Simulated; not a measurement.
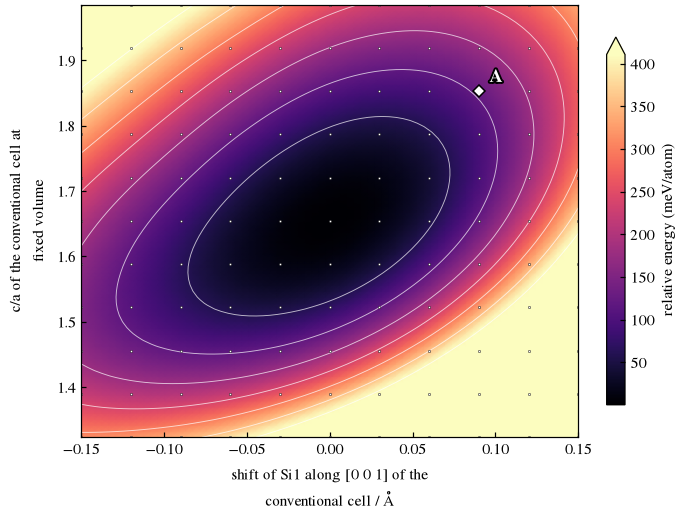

Si (P6_3/mmc, No. 194; 4 atoms in the cell). 
- The energy is mapped over a free internal coordinate and the cell.
- Coordinates scanned: (1) shift of Si1 along [0 0 1] of the conventional cell, Cartesian (0 0 1), its symmetry partners moved as symmetry demands (measured in the relaxed cell); (2) c/a of the conventional cell at fixed volume.
- Nothing is relaxed (all other coordinates fixed).
- Grid: 11 × 11 points.
- Points are written as (first, second).
- Energies: meV/atom, counted from the lowest grid point.
- The band gap closes in part of the range.
- Method: DFT LDA, scalar-relativistic, plane waves, PAW. Settings: cutoff 420 eV, k-mesh 12×12×6 in the order of the run's cell vectors, gaussian smearing 0.03 eV, no spin polarisation.

Drawn: a smooth colour map with a few white contour lines, dots at the grid points, one colour for all values above the top of the scale, the point A. Between grid points the surface is interpolated.

**Is A at rest? If not, where is it pushed?**

A, at (0.09 Å, 1.853), is not a stationary point. The computed force is 1500 meV/atom for each Å towards smaller values of the first coordinate and 600 meV/atom for each unit towards smaller values of the second coordinate.

PAW datasets: the set soft_1.

Timing: the run behind this (4 atoms in its input) took 8.5 min of wall time on 2 threads of Arm Neoverse N1. Command: `dft run input.yaml --threads 2 --pin off --max-ram 4096MiB --backend cpu --events-out ev --progress --plain --runs-dir out`. The host was shared, and the program was a development build.
